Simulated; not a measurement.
## Run report: Hf2S, geometry relaxation (part 1 of 2)

System: Hf2S (6 atoms in the cell).
Method: DFT LDA, scalar-relativistic, plane waves, PAW.

The structure derives from a Materials Project entry. The run did not end well. It belongs to a series of runs on one base structure; here: elastic constants, atoms relaxed. Figures and captions count atoms from 1; the log counts them from 0 in places.

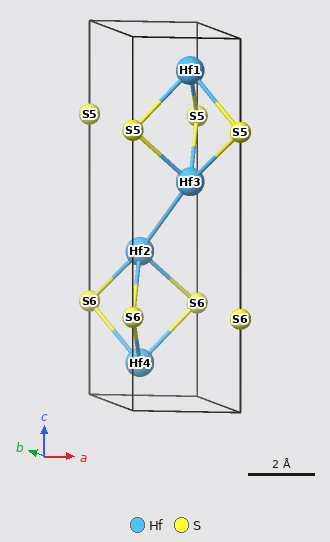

**Figure 1.** The input geometry (ball-and-stick view of the cell of the calculation, seen slightly off an axis; atoms are numbered from 1 in the order of the input). Near neighbours in the crystal (not all of them lie inside the picture): Hf has 3 Hf at 3.03 Å and 3 S at 2.58 Å; S has 6 Hf at 2.58 Å.

### Input
```yaml
crystal:
  lattice:
    - [3.3128663167, 0.0, 0.0]
    - [-1.6564331584, 2.8690263896, 0.0]
    - [0.0, 0.0, 11.6061506884]
  atoms:
    - { symbol: Hf, position: [0.6666666667, 0.3333333333, 0.8988278783] }
    - { symbol: Hf, position: [0.3333333333, 0.6666666667, 0.3988278783] }
    - { symbol: Hf, position: [0.6666666667, 0.3333333333, 0.6011721217] }
    - { symbol: Hf, position: [0.3333333333, 0.6666666667, 0.1011721217] }
    - { symbol: S, position: [0.0, 0.0, 0.75] }
    - { symbol: S, position: [0.0, 0.0, 0.25] }
basis:
  ecutwfc: 420
kpoints:
  mp_grid: { grid: [12, 12, 4] }
hamiltonian:
  xc: lda
scf:
  occupations: { method: fermi_dirac, width: 0.15 }
output:
  forces: true
  stress: true
  eigenvalues: true
elastic:
  mode: relaxed_ion
  amplitude: 0.005
  stencil: two_point
```

Launch command:
```bash
dft run input.yaml --threads 2 --pin off --max-ram 7168MiB --backend cpu --events-out ev --progress --plain --runs-dir out
```

### What the program printed
```
band count auto-derived: 74 (N_el = 116.0; filled up to band 58; 70 by the electrons, moments and atoms)
Engine: dft, x86_64-unknown-linux-gnu
Pseudopotentials: kind: paw
Pseudopotential: Hf, paw, valence charge 26, recommended cutoff 420 eV (normal), Hf.paw
Pseudopotential: S, paw, valence charge 6, recommended cutoff 420 eV (normal), S.paw
Functional definition: SPW92
  exchange = slater_x
  correlation = pw_c
Crystal: 6 atoms, lattice volume = 110.313 Å³
Basis set: ecut = 420 eV, 2199 PW (Γ)
Bands: 74, of which v1, the nominal top of the filled ones, is band 58 counted from 1 (57 counted from 0)
Symmetry: 24 space group operations
Space group: P63/mmc (ITA 194), of the structure as read, at distance tolerance 4.8e-5 Å
k-points: 57 of 576
Non-local potential: Hf, projectors of the file, l = 0: 3, l = 1: 2, l = 2: 2, l = 3: 3
Non-local potential: S, projectors of the file, l = 0: 2, l = 1: 2, l = 2: 2
PAW form: soft (Blöchl's): semilocal exchange-correlation on the pseudo side does not see the compensation charge
PAW frozen core: Hf, regenerated for the run's functional, and the local potential with it (the file was generated under x = pbe(κ = 0.804, μ = 0.2195149727645171), c = pbe(β = 0.06672455060314922))
PAW frozen core: S, regenerated for the run's functional, and the local potential with it (the file was generated under x = pbe(κ = 0.804, μ = 0.2195149727645171), c = pbe(β = 0.06672455060314922))
PAW one-centre angular grid: Hf, 590 points (default); XC on 64 Gauss nodes
PAW one-centre angular grid: S, 110 points (default); XC on 64 Gauss nodes
Initial density: superposition of atomic densities (neutral atoms: chi_scale 0, normalization atom), corrected by the library's trained network
Initial wavefunctions: pseudopotential atomic-orbital guess
Functional: x = slater, c = lda
SCF iter   1: F=—  HF=-63653.379825 eV  |F-HF|=—  |Δ(HF+E_count)|=         —  Δρ=6.56e-3  dr2=5.83e-2  ethr=1.77e-3  ⟨swp⟩=5.0  Hψ=14084  notcnv=0  defer=6
preconditioner: auto → Kerker (q_TF=auto, 2.751 Å⁻¹)  [metal: Δε(μ)=0.016 eV  Ē_g=17.849 eV  σ=0.150 eV  W_gap=0.03  n_scr=52 (ndim 8)  ℏωp=36.7 eV  f_vac=0.000  D(μ)=2.58/eV (n_scr^D=6)]
SCF iter   2: F=—  HF=-63653.372348 eV  |F-HF|=—  |Δ(HF+E_count)|=   7.48e-3  Δρ=4.18e-3  dr2=2.66e-2  ethr=5.03e-5  ⟨swp⟩=1.2  Hψ=4950  notcnv=0  defer=6
SCF iter   3: F=—  HF=-63653.368799 eV  |F-HF|=—  |Δ(HF+E_count)|=   3.55e-3  Δρ=1.43e-3  dr2=4.82e-3  ethr=2.29e-5  ⟨swp⟩=2.0  Hψ=6387  notcnv=0  defer=6
SCF iter   4: F=—  HF=-63653.365205 eV  |F-HF|=—  |Δ(HF+E_count)|=   3.59e-3  Δρ=6.88e-4  dr2=5.68e-4  ethr=4.15e-6  ⟨swp⟩=2.1  Hψ=7141  notcnv=0  defer=6
SCF iter   5: F=—  HF=-63653.365137 eV  |F-HF|=—  |Δ(HF+E_count)|=   6.81e-5  Δρ=1.86e-4  dr2=4.88e-5  ethr=4.90e-7  ⟨swp⟩=2.1  Hψ=5148  notcnv=0  defer=6
SCF iter   6: F=—  HF=-63653.365123 eV  |F-HF|=—  |Δ(HF+E_count)|=   1.46e-5  Δρ=5.34e-5  dr2=4.63e-6  ethr=4.21e-8  ⟨swp⟩=2.3  Hψ=6524  notcnv=0  defer=6
SCF iter   7: F=—  HF=-63653.365106 eV  |F-HF|=—  |Δ(HF+E_count)|=   1.71e-5  Δρ=1.33e-5  dr2=2.81e-7  ethr=3.99e-9  ⟨swp⟩=2.1  Hψ=7562  notcnv=0  defer=6
SCF iter   8: F=—  HF=-63653.365105 eV  |F-HF|=—  |Δ(HF+E_count)|=   1.72e-7  Δρ=3.39e-6  dr2=1.07e-8  ethr=2.42e-10  ⟨swp⟩=2.0  Hψ=6463  notcnv=0  defer=6
SCF iter   9: F=—  HF=-63653.365105 eV  |F-HF|=—  |Δ(HF+E_count)|=   4.23e-9  Δρ=1.16e-6  dr2=2.31e-9  ethr=9.23e-12  ⟨swp⟩=2.2  Hψ=7415  notcnv=0  defer=6
SCF iter  10: F=—  HF=-63653.365105 eV  |F-HF|=—  |Δ(HF+E_count)|=  9.24e-10  Δρ=3.34e-7  dr2=2.16e-10  ethr=1.99e-12  ⟨swp⟩=2.0  Hψ=7465  notcnv=0  defer=6
SCF iter  11: F=—  HF=-63653.365105 eV  |F-HF|=—  |Δ(HF+E_count)|=  1.46e-11  Δρ=8.14e-8  dr2=7.81e-12  ethr=1.87e-13 (applied; sched 1.00e-12)  ⟨swp⟩=2.7  Hψ=7917  notcnv=0  defer=33
SCF iter  12: F=—  HF=-63653.365105 eV  |F-HF|=—  |Δ(HF+E_count)|=  1.46e-11  Δρ=1.79e-8  dr2=4.46e-13  ethr=6.73e-15 (applied; sched 1.00e-12)  ⟨swp⟩=2.1  Hψ=7480  notcnv=0  defer=79
SCF iter  13: F=-63653.365105 eV  HF=-63653.365105 eV  |F-HF|=2.91e-11  |Δ(HF+E_count)|=  1.46e-11  Δρ=4.90e-9  dr2=3.52e-14  ethr=1.00e-12  ⟨swp⟩=8.2  Hψ=17110  notcnv=0
SCF 1 converged in 13 iterations: F = -63653.365105 eV  dr2 = 3.52e-14
  greatest PAW one-centre occupation: 0.998 electrons in one spin orbital (limit 2), on the Hf atom at site 2 (counted from 0), in its partial waves of l = 3
relax step   1: F+E_penalty+E_count = -63653.36510542 eV  Δ(F+E_penalty+E_count) = +0.000e0 eV  max|allowed force component| = 3.773e-4 eV/Å  Δτ_max = 0.0000 Å  (13 SCF iters, accepted)
Initial density: handed on by an earlier stage of this run
Initial wavefunctions: pseudopotential atomic-orbital guess (no wavefunctions were taken with the density)
iter 1 solved again at ethr=1.59e-6 eV; its pass at ethr=3.10e-3 eV (dr2=1.84e-3 eV) is discarded
SCF iter   1: F=—  HF=-63653.365388 eV  |F-HF|=—  |Δ(HF+E_count)|=         —  Δρ=7.44e-4  dr2=1.10e-3  ethr=1.59e-6  ⟨swp⟩=3.0  Hψ=22837  notcnv=0
preconditioner: auto → Kerker (q_TF=auto, 2.751 Å⁻¹)  [metal: Δε(μ)=0.015 eV  Ē_g=17.807 eV  σ=0.150 eV  W_gap=0.03  n_scr=52 (ndim 8)  ℏωp=36.7 eV  f_vac=0.000  D(μ)=2.62/eV (n_scr^D=6)]
SCF iter   2: F=—  HF=-63653.365185 eV  |F-HF|=—  |Δ(HF+E_count)|=   2.03e-4  Δρ=3.15e-4  dr2=3.43e-4  ethr=9.47e-7  ⟨swp⟩=1.0  Hψ=4219  notcnv=0
SCF iter   3: F=—  HF=-63653.365116 eV  |F-HF|=—  |Δ(HF+E_count)|=   6.95e-5  Δρ=8.18e-5  dr2=3.22e-5  ethr=2.96e-7  ⟨swp⟩=2.3  Hψ=6553  notcnv=0
SCF iter   4: F=—  HF=-63653.365111 eV  |F-HF|=—  |Δ(HF+E_count)|=   4.56e-6  Δρ=4.00e-5  dr2=2.08e-6  ethr=2.78e-8  ⟨swp⟩=2.0  Hψ=6539  notcnv=0
SCF iter   5: F=—  HF=-63653.365106 eV  |F-HF|=—  |Δ(HF+E_count)|=   5.72e-6  Δρ=1.75e-5  dr2=6.59e-7  ethr=1.79e-9  ⟨swp⟩=2.2  Hψ=7717  notcnv=0
SCF iter   6: F=—  HF=-63653.365105 eV  |F-HF|=—  |Δ(HF+E_count)|=   1.36e-7  Δρ=7.28e-6  dr2=1.61e-7  ethr=5.68e-10  ⟨swp⟩=2.0  Hψ=6675  notcnv=0
SCF iter   7: F=—  HF=-63653.365105 eV  |F-HF|=—  |Δ(HF+E_count)|=   3.69e-8  Δρ=1.36e-6  dr2=3.09e-9  ethr=1.39e-10  ⟨swp⟩=2.0  Hψ=5114  notcnv=0
SCF iter   8: F=—  HF=-63653.365105 eV  |F-HF|=—  |Δ(HF+E_count)|=  5.53e-10  Δρ=2.89e-7  dr2=1.04e-10  ethr=2.66e-12  ⟨swp⟩=2.1  Hψ=6907  notcnv=0
SCF iter   9: F=—  HF=-63653.365105 eV  |F-HF|=—  |Δ(HF+E_count)|=    0.00e0  Δρ=6.69e-8  dr2=6.68e-12  ethr=8.98e-14 (applied; sched 1.00e-12)  ⟨swp⟩=2.1  Hψ=7407  notcnv=0
SCF iter  10: F=—  HF=-63653.365105 eV  |F-HF|=—  |Δ(HF+E_count)|=    0.00e0  Δρ=1.28e-8  dr2=2.38e-13  ethr=5.75e-15 (applied; sched 1.00e-12)  ⟨swp⟩=2.0  Hψ=7195  notcnv=0
SCF iter  11: F=-63653.365105 eV  HF=-63653.365105 eV  |F-HF|=7.28e-12  |Δ(HF+E_count)|=  7.28e-12  Δρ=3.86e-9  dr2=1.22e-14  ethr=1.00e-12  ⟨swp⟩=5.2  Hψ=16712  notcnv=0
SCF 2 converged in 11 iterations: F = -63653.365105 eV  dr2 = 1.22e-14
  greatest PAW one-centre occupation: 0.998 electrons in one spin orbital (limit 2), on the Hf atom at site 3 (counted from 0), in its partial waves of l = 3
relax step   2: F+E_penalty+E_count = -63653.36510541 eV  Δ(F+E_penalty+E_count) = +1.644e-9 eV  max|allowed force component| = 3.932e-4 eV/Å  Δτ_max = 0.0001 Å  (11 SCF iters, rejected (line search))
[... from here on the SCF iterations and repeated set-up lines of each step are left out, up to the last step ...]
SCF 3 converged in 8 iterations: F = -63653.365105 eV  dr2 = 1.08e-14
relax step   3: F+E_penalty+E_count = -63653.36510543 eV  Δ(F+E_penalty+E_count) = -1.855e-8 eV  max|allowed force component| = 9.939e-8 eV/Å  Δτ_max = 0.0000 Å  (8 SCF iters, accepted)
SCF 4 converged in 10 iterations: F = -63653.365105 eV  dr2 = 5.34e-17
SCF 5 converged in 13 iterations: F = -63653.363001 eV  dr2 = 6.34e-14
relax step   1: F+E_penalty+E_count = -63653.36300087 eV  Δ(F+E_penalty+E_count) = +0.000e0 eV  max|allowed force component| = 3.048e-2 eV/Å  Δτ_max = 0.0000 Å  (13 SCF iters, accepted)
SCF 6 converged in 11 iterations: F = -63653.361732 eV  dr2 = 2.34e-14
relax step   2: F+E_penalty+E_count = -63653.36173185 eV  Δ(F+E_penalty+E_count) = +1.269e-3 eV  max|allowed force component| = 5.575e-2 eV/Å  Δτ_max = 0.0186 Å  (11 SCF iters, rejected (line search))
SCF 7 converged in 11 iterations: F = -63653.363201 eV  dr2 = 1.00e-14
relax step   3: F+E_penalty+E_count = -63653.36320117 eV  Δ(F+E_penalty+E_count) = -2.003e-4 eV  max|allowed force component| = 6.583e-3 eV/Å  Δτ_max = 0.0059 Å  (11 SCF iters, accepted)
SCF 8 converged in 9 iterations: F = -63653.363208 eV  dr2 = 5.89e-14
relax step   4: F+E_penalty+E_count = -63653.36320825 eV  Δ(F+E_penalty+E_count) = -7.083e-6 eV  max|allowed force component| = 5.668e-4 eV/Å  Δτ_max = 0.0007 Å  (9 SCF iters, accepted)
SCF 9 converged in 8 iterations: F = -63653.363208 eV  dr2 = 3.09e-15
relax step   5: F+E_penalty+E_count = -63653.36320832 eV  Δ(F+E_penalty+E_count) = -6.811e-8 eV  max|allowed force component| = 8.491e-6 eV/Å  Δτ_max = 0.0001 Å  (8 SCF iters, accepted)
SCF 10 converged in 2 iterations: F = -63653.363208 eV  dr2 = 1.72e-15
SCF 11 converged in 13 iterations: F = -63653.363037 eV  dr2 = 5.55e-14
relax step   1: F+E_penalty+E_count = -63653.36303668 eV  Δ(F+E_penalty+E_count) = +0.000e0 eV  max|allowed force component| = 2.951e-2 eV/Å  Δτ_max = 0.0000 Å  (13 SCF iters, accepted)
SCF 12 converged in 10 iterations: F = -63653.363234 eV  dr2 = 8.24e-14
relax step   2: F+E_penalty+E_count = -63653.36323358 eV  Δ(F+E_penalty+E_count) = -1.969e-4 eV  max|allowed force component| = 4.813e-4 eV/Å  Δτ_max = 0.0065 Å  (10 SCF iters, accepted)
SCF 13 converged in 8 iterations: F = -63653.363234 eV  dr2 = 5.62e-15
relax step   3: F+E_penalty+E_count = -63653.36323364 eV  Δ(F+E_penalty+E_count) = -5.514e-8 eV  max|allowed force component| = 5.670e-6 eV/Å  Δτ_max = 0.0001 Å  (8 SCF iters, accepted)
SCF 14 converged in 2 iterations: F = -63653.363234 eV  dr2 = 3.02e-15
SCF 15 converged in 13 iterations: F = -63653.362490 eV  dr2 = 2.03e-14
relax step   1: F+E_penalty+E_count = -63653.36249029 eV  Δ(F+E_penalty+E_count) = +0.000e0 eV  max|allowed force component| = 8.751e-3 eV/Å  Δτ_max = 0.0000 Å  (13 SCF iters, accepted)
SCF 16 converged in 10 iterations: F = -63653.362500 eV  dr2 = 1.36e-14
relax step   2: F+E_penalty+E_count = -63653.36249992 eV  Δ(F+E_penalty+E_count) = -9.636e-6 eV  max|allowed force component| = 3.105e-4 eV/Å  Δτ_max = 0.0006 Å  (10 SCF iters, accepted)
SCF 17 converged in 7 iterations: F = -63653.362500 eV  dr2 = 4.53e-14
relax step   3: F+E_penalty+E_count = -63653.36249993 eV  Δ(F+E_penalty+E_count) = -1.214e-8 eV  max|allowed force component| = 3.278e-7 eV/Å  Δτ_max = 0.0000 Å  (7 SCF iters, accepted)
SCF 18 converged in 2 iterations: F = -63653.362500 eV  dr2 = 2.36e-14
SCF 19 converged in 13 iterations: F = -63653.362546 eV  dr2 = 2.42e-14
relax step   1: F+E_penalty+E_count = -63653.36254558 eV  Δ(F+E_penalty+E_count) = +0.000e0 eV  max|allowed force component| = 7.853e-3 eV/Å  Δτ_max = 0.0000 Å  (13 SCF iters, accepted)
SCF 20 converged in 10 iterations: F = -63653.362554 eV  dr2 = 9.95e-15
relax step   2: F+E_penalty+E_count = -63653.36255388 eV  Δ(F+E_penalty+E_count) = -8.305e-6 eV  max|allowed force component| = 5.277e-4 eV/Å  Δτ_max = 0.0005 Å  (10 SCF iters, accepted)
SCF 21 converged in 8 iterations: F = -63653.362554 eV  dr2 = 1.77e-14
relax step   3: F+E_penalty+E_count = -63653.36255392 eV  Δ(F+E_penalty+E_count) = -3.765e-8 eV  max|allowed force component| = 5.012e-7 eV/Å  Δτ_max = 0.0000 Å  (8 SCF iters, accepted)
SCF 22 converged in 2 iterations: F = -63653.362554 eV  dr2 = 8.88e-15
SCF 23 converged in 12 iterations: F = -63653.364150 eV  dr2 = 2.61e-14
relax step   1: F+E_penalty+E_count = -63653.36415020 eV  Δ(F+E_penalty+E_count) = +0.000e0 eV  max|allowed force component| = 1.742e-2 eV/Å  Δτ_max = 0.0000 Å  (12 SCF iters, accepted)
SCF 24 converged in 10 iterations: F = -63653.364222 eV  dr2 = 5.30e-14
relax step   2: F+E_penalty+E_count = -63653.36422178 eV  Δ(F+E_penalty+E_count) = -7.158e-5 eV  max|allowed force component| = 3.275e-3 eV/Å  Δτ_max = 0.0020 Å  (10 SCF iters, accepted)
SCF iter   1: F=—  HF=-63653.364225 eV  |F-HF|=—  |Δ(HF+E_count)|=         —  Δρ=7.87e-5  dr2=1.86e-6  ethr=2.06e-8  ⟨swp⟩=5.9  Hψ=32301  notcnv=0
preconditioner: auto → Kerker (q_TF=auto, 2.751 Å⁻¹)  [metal: Δε(μ)=0.011 eV  Ē_g=17.807 eV  σ=0.150 eV  W_gap=0.02  n_scr=52 (ndim 8)  ℏωp=36.7 eV  f_vac=0.000  D(μ)=2.63/eV (n_scr^D=6)]
SCF iter   2: F=—  HF=-63653.364221 eV  |F-HF|=—  |Δ(HF+E_count)|=   3.80e-6  Δρ=4.23e-5  dr2=6.20e-7  ethr=1.61e-9  ⟨swp⟩=1.0  Hψ=14104  notcnv=0
SCF iter   3: F=—  HF=-63653.364221 eV  |F-HF|=—  |Δ(HF+E_count)|=   1.52e-7  Δρ=3.76e-6  dr2=1.49e-8  ethr=5.34e-10  ⟨swp⟩=2.0  Hψ=20878  notcnv=0
SCF iter   4: F=—  HF=-63653.364221 eV  |F-HF|=—  |Δ(HF+E_count)|=   1.56e-9  Δρ=1.01e-6  dr2=1.55e-9  ethr=1.29e-11  ⟨swp⟩=2.3  Hψ=19833  notcnv=0
SCF iter   5: F=—  HF=-63653.364221 eV  |F-HF|=—  |Δ(HF+E_count)|=  1.60e-10  Δρ=5.84e-7  dr2=6.45e-10  ethr=1.34e-12  ⟨swp⟩=2.1  Hψ=21505  notcnv=0
SCF iter   6: F=—  HF=-63653.364221 eV  |F-HF|=—  |Δ(HF+E_count)|=  5.53e-10  Δρ=2.39e-7  dr2=1.37e-10  ethr=5.56e-13 (applied; sched 1.00e-12)  ⟨swp⟩=2.2  Hψ=20104  notcnv=0
SCF iter   7: F=—  HF=-63653.364221 eV  |F-HF|=—  |Δ(HF+E_count)|=  5.82e-11  Δρ=6.04e-8  dr2=1.22e-11  ethr=1.18e-13 (applied; sched 1.00e-12)  ⟨swp⟩=2.0  Hψ=19240  notcnv=0  defer=198
SCF iter   8: F=—  HF=-63653.364221 eV  |F-HF|=—  |Δ(HF+E_count)|=  2.91e-11  Δρ=2.84e-8  dr2=1.82e-12  ethr=1.05e-14 (applied; sched 1.00e-12)  ⟨swp⟩=2.0  Hψ=20904  notcnv=0  defer=233
SCF iter   9: F=—  HF=-63653.364221 eV  |F-HF|=—  |Δ(HF+E_count)|=  1.46e-11  Δρ=1.11e-8  dr2=1.58e-13  ethr=1.57e-15 (applied; sched 1.00e-12)  ⟨swp⟩=2.0  Hψ=21221  notcnv=0  defer=233
SCF iter  10: F=-63653.364221 eV  HF=-63653.364221 eV  |F-HF|=1.46e-11  |Δ(HF+E_count)|=    0.00e0  Δρ=2.35e-9  dr2=6.62e-15  ethr=1.00e-12  ⟨swp⟩=4.3  Hψ=41882  notcnv=0
SCF 25 converged in 10 iterations: F = -63653.364221 eV  dr2 = 6.62e-15
relax step   3: F+E_penalty+E_count = -63653.36422119 eV  Δ(F+E_penalty+E_count) = +5.909e-7 eV  max|allowed force component| = 2.193e-3 eV/Å  Δτ_max = 0.0011 Å  (10 SCF iters, rejected (line search))
```
